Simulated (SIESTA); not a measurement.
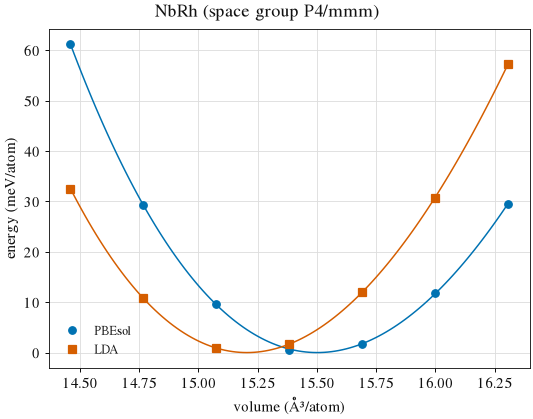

The picture above shows the energy against volume, with one curve for each functional, for NbRh (space group P4/mmm).

How it was computed, with SIESTA 5.4.2: DFT in numerical atomic orbitals with pseudopotentials, no spin polarisation; energies at scaled volumes of the given cell, shape and fractions fixed, counted from the fit's minimum, third-order Birch-Murnaghan fit. All runs: no spin polarisation.

k mesh 9×9×7; occupations Fermi–Dirac; smearing width 0.05 eV; potentials PseudoDojo 0.4 standard, converted to PSML, two zetas on semicore shells.

Give the values behind the plot as a table.

PBEsol:
```
volume (Å³/atom)  energy (meV/atom)
           14.46              61.22
           14.77              29.32
           15.07               9.56
           15.38               0.61
           15.69               1.74
           16.00              11.74
           16.31              29.50
```

LDA:
```
volume (Å³/atom)  energy (meV/atom)
           14.46              32.55
           14.77              10.78
           15.07               0.91
           15.38               1.66
           15.69              11.99
           16.00              30.75
           16.31              57.20
```

Caveats: mulliken charges of long orbitals; the atomic fractions, and in a volume scan the shape, are frozen while scaling, which makes layered, chain and framework solids too stiff.

Wall times with 2 atoms in the input: LDA single point (7 runs), 52 to 64 s each; PBEsol single point (7 runs), 96 s to 1.9 min each; LDA equation of state, 6.8 min; PBEsol equation of state, 12 min. They ran on one thread of AMD EPYC 9R45 (Zen 5) or Arm Neoverse V1. This isn't a like-for-like benchmark. The hosts were shared with other jobs, which can slow a run.
